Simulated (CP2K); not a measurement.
**NbRu: 6 runs along one coordinate**

System: NbRu (Pm-3m, 2 atoms in the cell).
Method: Kohn-Sham DFT of a periodic cell, r2SCAN, GTH-SCAN with UZH-TZVP basis, no spin polarisation (CP2K 2026.2).

The 6 runs differ only in the geometry, by an even scaling of the cell at fixed fractional positions. The structure derives from an entry of the Crystallography Open Database.

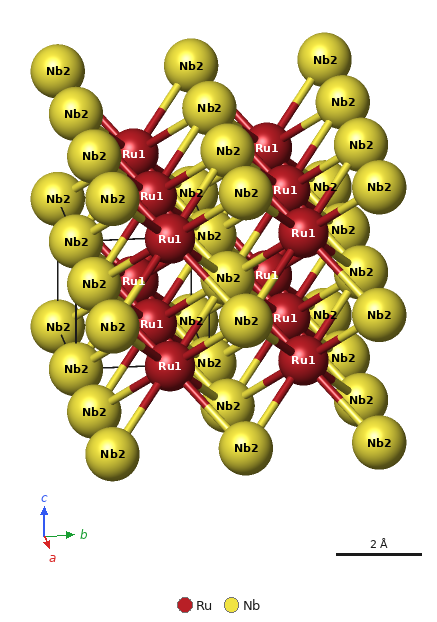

Figure 1. The structure of run 4 (ball-and-stick view of the cell of the calculation, repeated 3 × 2 × 2, seen at an oblique angle; atoms are numbered from 1 in the order of the input). An atom can appear more than once, as a periodic image.

**Input of run 4**
```
&GLOBAL
  PROJECT nbru_eos
  RUN_TYPE ENERGY_FORCE
  PRINT_LEVEL LOW
&END GLOBAL
&FORCE_EVAL
  METHOD QS
  STRESS_TENSOR ANALYTICAL
  &DFT
    BASIS_SET_FILE_NAME BASIS_MOLOPT_UZH
    POTENTIAL_FILE_NAME POTENTIAL_UZH
    WFN_RESTART_FILE_NAME previous-RESTART.kp
    &MGRID
      CUTOFF 675
      REL_CUTOFF 60
      NGRIDS 4
    &END MGRID
    &QS
      METHOD GPW
      EPS_DEFAULT 1.0E-9
    &END QS
    &KPOINTS
      SCHEME MONKHORST-PACK 8 8 8
      GAMMA_CENTERED T
      SYMMETRY T
      SYMMETRY_BACKEND SPGLIB
    &END KPOINTS
    &SCF
      SCF_GUESS RESTART
      EPS_SCF 1.0E-6
      MAX_SCF 100
      ADDED_MOS 16
      CHOLESKY OFF
      EPS_EIGVAL 1.0E-7
      &DIAGONALIZATION ON
        ALGORITHM STANDARD
      &END DIAGONALIZATION
      &MIXING ON
        METHOD BROYDEN_MIXING
        ALPHA 0.4
        BETA 1.5
        NBUFFER 8
      &END MIXING
      &SMEAR ON
        METHOD FERMI_DIRAC
        ELECTRONIC_TEMPERATURE 580.23
      &END SMEAR
    &END SCF
    &XC
      &XC_FUNCTIONAL
        &MGGA_X_R2SCAN
        &END MGGA_X_R2SCAN
        &MGGA_C_R2SCAN
        &END MGGA_C_R2SCAN
      &END XC_FUNCTIONAL
    &END XC
    &PRINT
      &KPOINTS ON
      &END KPOINTS
      &MULLIKEN ON
      &END MULLIKEN
      &MO ON
        ENERGIES T
        OCCUPATION_NUMBERS T
        &EACH
          QS_SCF 0
        &END EACH
        ADD_LAST NUMERIC
      &END MO
    &END PRINT
  &END DFT
  &SUBSYS
    &CELL
      A 3.2050867072 0.0000000000 0.0000000000
      B 0.0000000000 3.2050867072 0.0000000000
      C 0.0000000000 0.0000000000 3.2050867072
      PERIODIC XYZ
    &END CELL
    &COORD
      SCALED
      Ru  0.5000000000 0.5000000000 0.5000000000
      Nb  0.0000000000 0.0000000000 0.0000000000
    &END COORD
    &KIND Ru
      BASIS_SET TZVP-MOLOPT-SCAN-GTH-q16
      POTENTIAL GTH-SCAN-q16
    &END KIND
    &KIND Nb
      BASIS_SET TZVP-MOLOPT-SCAN-GTH-q13
      POTENTIAL GTH-SCAN-q13
    &END KIND
    &PRINT
      &ATOMIC_COORDINATES ON
      &END ATOMIC_COORDINATES
      &CELL ON
      &END CELL
    &END PRINT
  &END SUBSYS
  &PRINT
    &FORCES ON
    &END FORCES
    &STRESS_TENSOR ON
    &END STRESS_TENSOR
  &END PRINT
&END FORCE_EVAL
```

Command:
```bash
OMP_NUM_THREADS=1 cp2k.psmp -i nbru_eos.inp -o nbru_eos.out
```

Run 2 differs from it as follows:
```diff
-      A 3.2050867072 0.0000000000 0.0000000000
-      B 0.0000000000 3.2050867072 0.0000000000
-      C 0.0000000000 0.0000000000 3.2050867072
+      A 3.1409676979 0.0000000000 0.0000000000
+      B 0.0000000000 3.1409676979 0.0000000000
+      C 0.0000000000 0.0000000000 3.1409676979
```

**Results, with one run withheld**

| run | volume per atom (Å³) | free energy per atom, from the lowest run given (meV) | pressure (GPa) |
| --- | --- | --- | --- |
| 1 | 15.171 | 50.14 | 18.08 |
| 2 | 15.494 | ? | ? |
| 3 | 15.817 | 2.79 | 5.84 |
| 4 | 16.462 | 0.00 | −4.11 |
| 5 | 16.785 | 12.63 | −8.36 |
| 6 | 17.108 | 33.40 | −12.19 |

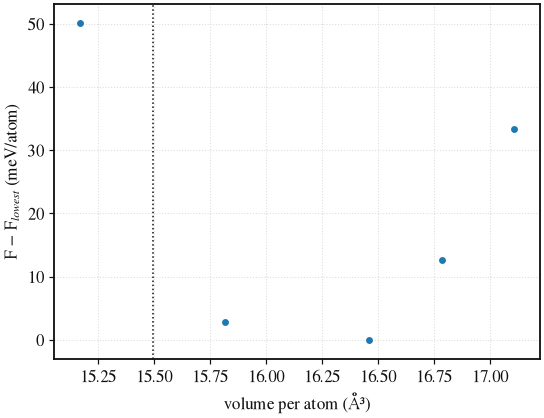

Figure 2. Free energy per atom of the runs given; the dotted line marks run 2.

What should run 2 give?

A cubic polynomial in V^(−2/3) (the Birch–Murnaghan form), fitted to the 5 runs given, misses them by under 0.01 meV per atom. With x = V^(−2/3) − 0.15591 Å⁻², it reads F = −3.4763 − 946.35 x + 1.1403e+06 x² + 7.4137e+05 x³ (meV per atom). At run 2 it gives 20.29 meV per atom, and the run itself gives 20.30. The slope of the fit gives a pressure −dF/dV of 11.64 GPa there, and the run prints 11.65 GPa. The fit has its minimum at 16.179 Å³ per atom, where V d²F/dV² gives 245 GPa: the bulk modulus at this level, since symmetry fixes the shape and the positions.

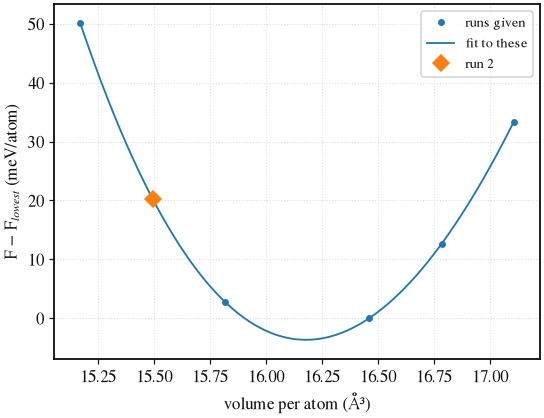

Figure 3. The fit and the withheld run.

**Some lines of the output (run 2)**
```
[...]
 CELL| Volume [angstrom^3]:                                            30.987776
 CELL_REF| Volume [angstrom^3]:                                        30.987776
                        Smear method:                                FERMI_DIRAC
  Step     Update method      Time    Convergence         Total energy    Change
  Fermi energy:                                                 0.65096171681491
  Total energy:                                              -149.04763843063583
  Total energy (extrapolated to T->0):                       -149.04716976277805
 MO| E(Fermi):            0.650962 a.u.         17.713569 eV
```

Time and hardware: 6 timed runs behind this (r2SCAN single point; inputs of 2 atoms) took 1.9 to 3.2 min of wall time each (median 2.4 min), on one thread of Arm Neoverse V2. The hosts were shared with other jobs.
